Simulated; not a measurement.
A series of calculations on SiC

### A change

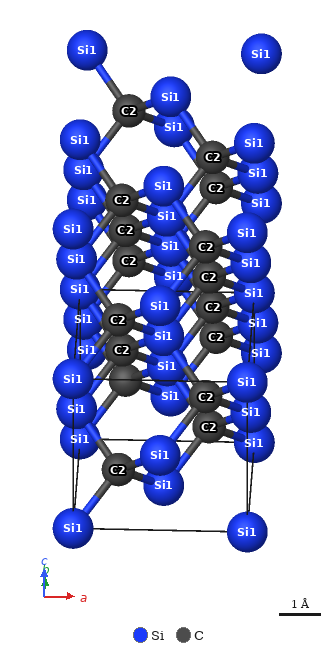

The starting point is a symmetric starting cell of SiC. A ball-and-stick model of the conventional cell (4 times the calculation's cell), repeated 1 × 2 × 2 with one cell outlined, seen from a free direction. Lengths and directions refer to the drawn axes.

These are results of an electronic-structure code, DFT PBE, scalar-relativistic, plane waves, PAW, not measurements. Settings: plane-wave cutoff 420 eV; k-point mesh 12 × 12 × 12; occupations gaussian; smearing width 0.02 eV; no spin polarisation.

Change: All lengths are scaled by +0.8 % (volume +2.4 %), the atoms keeping their fractional coordinates. No relaxation follows. The starting cell wasn't computed here and needn't be at equilibrium, so the pressure needn't be due to the change alone.

### What does the calculation give for the changed structure?

The pressure is −0.3 GPa (not all of it need come from the change, since the unchanged cell can be under pressure at this level too). All forces vanish by symmetry. Among the bonded contacts that change: C–Si 1.883 → 1.898 Å. The space group stays F-43m (No. 216).

### A change

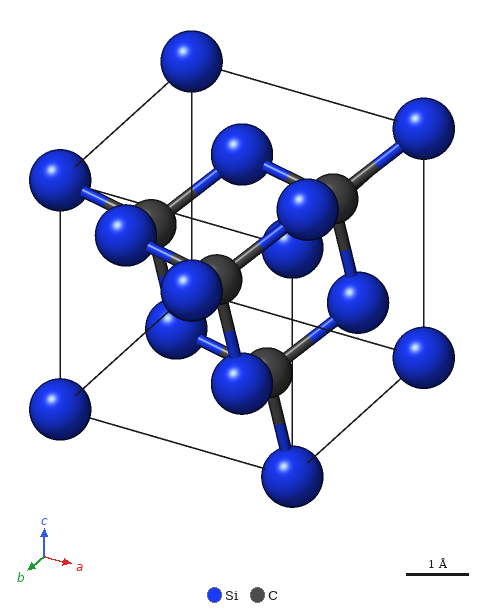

Reference structure: a symmetric starting cell of SiC. A ball-and-stick model of the conventional cell (4 times the calculation's cell), seen from a free direction. Lengths and directions refer to the drawn axes.

The calculation used DFT PBE, scalar-relativistic, plane waves, PAW. Settings: plane-wave cutoff 420 eV; k-point mesh 12 × 12 × 12; occupations gaussian; smearing width 0.02 eV; no spin polarisation.

Now this is done to it. All lengths are scaled by −2.4 % (volume −6.9 %), the atoms keeping their fractional coordinates. No relaxation follows. The starting cell wasn't computed here and needn't be at equilibrium, so the pressure needn't be due to the change alone.

What does the calculation give for the changed structure?

The pressure is 23.9 GPa (not all of it need come from the change, since the unchanged cell can be under pressure at this level too). All forces vanish by symmetry. Among the bonded contacts that change: C–Si 1.883 → 1.838 Å. The space group stays F-43m (No. 216).

The changed structure in the same view:

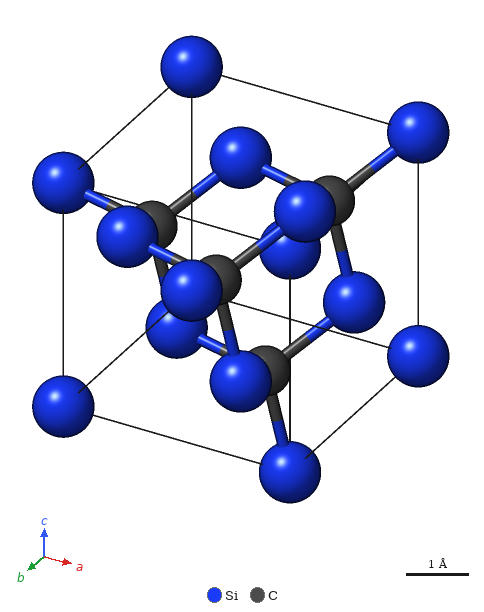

### Distortion

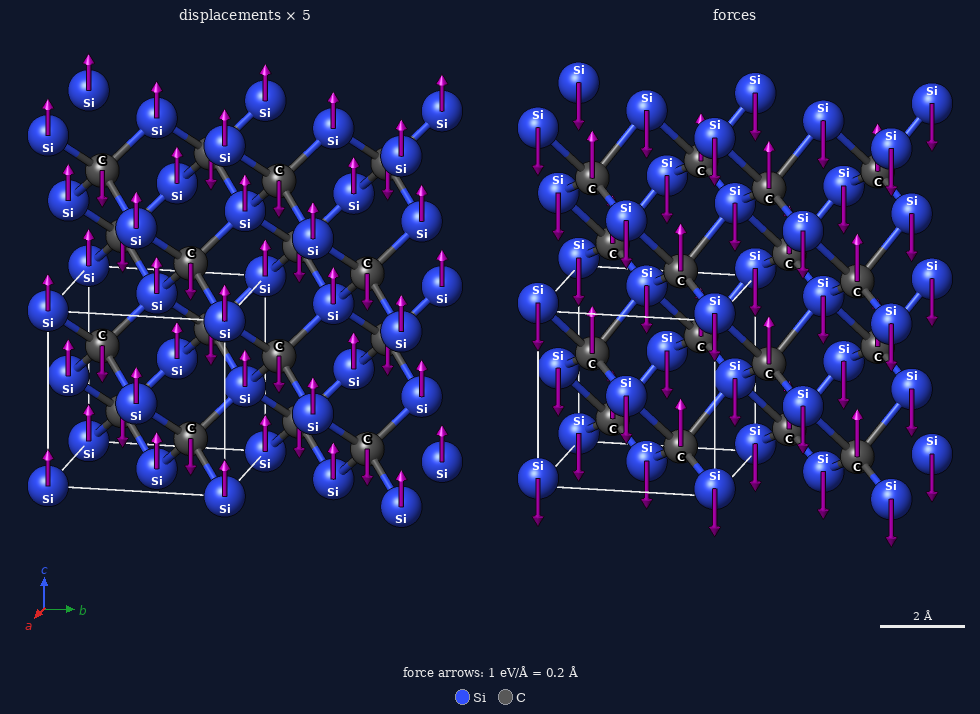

Left: a symmetric starting cell of SiC, with purple arrows for the displacements applied to it. Right: the displaced structure with the computed forces. Style: ball-and-stick. Shown: the conventional cell (4 times the calculation's cell), repeated 1 × 2 × 2 with one cell outlined, slightly off an axis. Lengths and directions refer to the drawn axes.

Level of theory: DFT PBE, scalar-relativistic, plane waves, PAW. Settings: plane-wave cutoff 420 eV; k-point mesh 12 × 12 × 12; occupations gaussian; smearing width 0.02 eV; no spin polarisation.

Describe the distortion and the response.

Atoms are displaced by 0.19 Å: C 0.19 Å along −c, Si 0.19 Å along +c. No relaxation follows. The starting cell wasn't computed here and needn't be at equilibrium, so the pressure needn't be due to the change alone. The pressure is 20.7 GPa (not all of it need come from the change, since the unchanged cell can be under pressure at this level too). The principal stresses (compression positive) are 57.9 GPa along [1 1 0], 3.7 GPa along c, 0.5 GPa along [1 −1 0]. The largest forces, 6.1 eV/Å, act on Si and C; on the C atom it points along +c. The forces point straight back along the displacements (cosine −1.00). Near-neighbour distances before and after: C–Si 1.883 → 1.694 to 2.121 Å. The space group (tolerance 0.01 Å) goes from F-43m (No. 216) to Imm2 (No. 44).

Timing: 3 timed runs behind this (PBE single point; inputs of 2 atoms) took 3.4 to 15 s of wall time each, on one thread (processor not recorded). Launch command: `dft run input.yaml --threads 1 --pin off --max-ram 1331MiB --backend cpu --events-out ev --progress --plain --runs-dir out`. The program was a development build.
